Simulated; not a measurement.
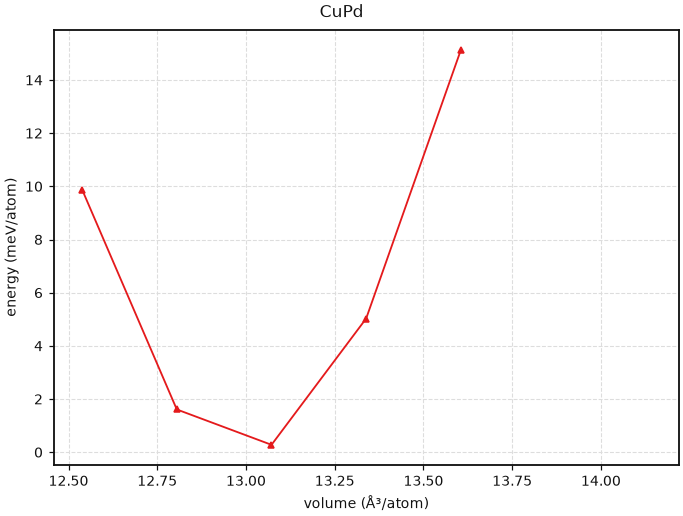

The picture above shows the energy against volume for CuPd, space group Pm-3m (No. 221).

Cell as given: a = 2.988 Å, b = 2.988 Å, c = 2.988 Å, α = 90.00°, β = 90.00°, γ = 90.00°; 2 atoms.

How it was computed, with an electronic-structure code: plane-wave DFT, no spin polarisation; energies at scaled volumes of the given cell, shape and fractions fixed, counted from the fit's minimum, third-order Birch-Murnaghan fit. Level: PBEsol.

k mesh 9×9×9; occupations Fermi–Dirac; smearing width 0.05 eV; potentials built-in PAW; wave cutoff 420 eV; density cutoff 1680 eV.

The points at volume 13.87 Å³/atom and 14.14 Å³/atom are left out of the plot. What values does the calculation give there?

| volume (Å³/atom) | energy (meV/atom) |
| --- | --- |
| 13.87 | 29.94 |
| 14.14 | 48.88 |

A run of the PBEsol equation of state behind this (2 atoms in its input) needed 20 s on one thread of Intel Xeon at 2.3 GHz. The host was shared, so the time is rough. The program was a development build.
